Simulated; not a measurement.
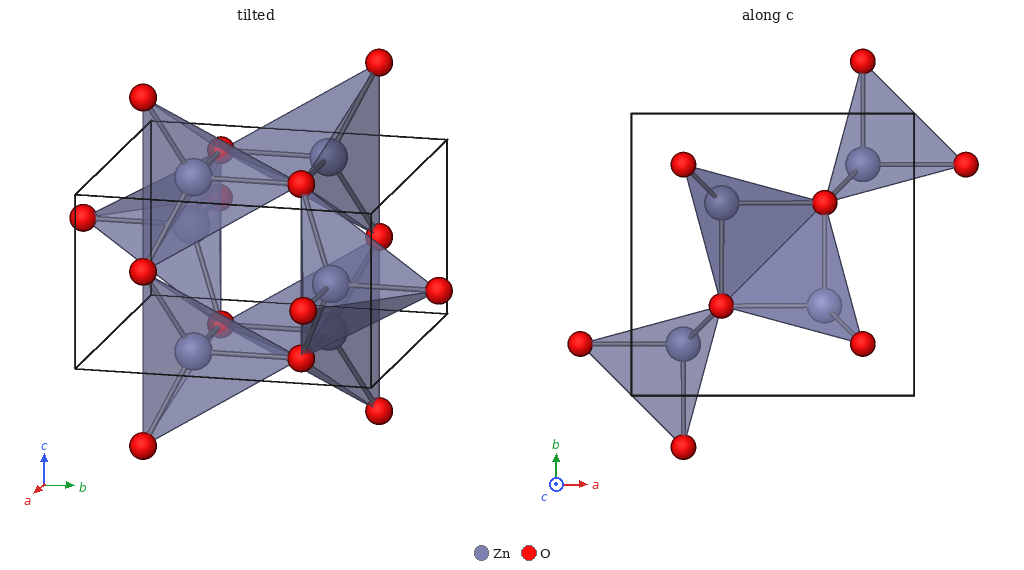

Structure drawing (polyhedral), viewed slightly off an axis and along the c axis. One conventional unit cell is framed, with atoms on its boundary repeated. A few atoms beyond the faces are included.

ZnO, space group P4_2/mnm (No. 136), a = 5.513 Å, b = 5.513 Å, c = 3.249 Å, α = 90.00°, β = 90.00°, γ = 90.00°. The structure comes from a structure listed in the Materials Project. Earlier steps of the study, as a rule a relaxation of our own, may have changed the cell and positions, so they can lie some per cent off the listed ones. A calculation with the program used it as input.

This one geometry was computed with an electronic-structure code (DFT, plane waves, PAW) at four levels of theory: HSE06, PBE0, PBE and r2SCAN. It was relaxed beforehand with r2SCAN.

> Which level gives the highest pressure at this volume, and what does that say about its equilibrium volume?

Highest: PBE (5.7 GPa), which points to the largest equilibrium volume. Lowest, with the smallest volume: r2SCAN (0.0 GPa). Levels within 0.5 GPa of each other can't be told apart.

> How does the band gap change with the level of theory?

PBE: a gap of 0.81 eV, direct; r2SCAN: a gap of 1.21 eV, direct; HSE06: a gap of 2.54 eV, direct; PBE0: a gap of 3.23 eV, direct.

> Collect the results in a table.

| level | cutoff (eV) | k-mesh of the run's cell | gap (eV) | pressure (GPa) |
| --- | --- | --- | --- | --- |
| HSE06 | 420 | 4×4×4 | 2.54 | 1.6 |
| PBE0 | 420 | 4×4×4 | 3.23 | 1.4 |
| PBE | 420 | 6×6×8 | 0.81 | 5.7 |
| r2SCAN | 500 | 6×6×8 | 1.21 | 0.0 |

Gaps are taken on the k-mesh, the band path or extra points of each run.

Wall times with 8 atoms in the input: PBE band structure, 3.2 s; r2SCAN single point, 5.3 s; HSE06 single point, 44 s; PBE0 single point, 46 s. They ran on 4 threads of Intel Xeon 6975P-C (Granite Rapids). Launch command: `dft run input.yaml --threads 4 --pin off --max-ram 6451MiB --backend cpu --events-out ev --progress --plain --runs-dir out`. Each time covers all that its run computed. The hosts were shared, so the times are rough. The program was a development build.
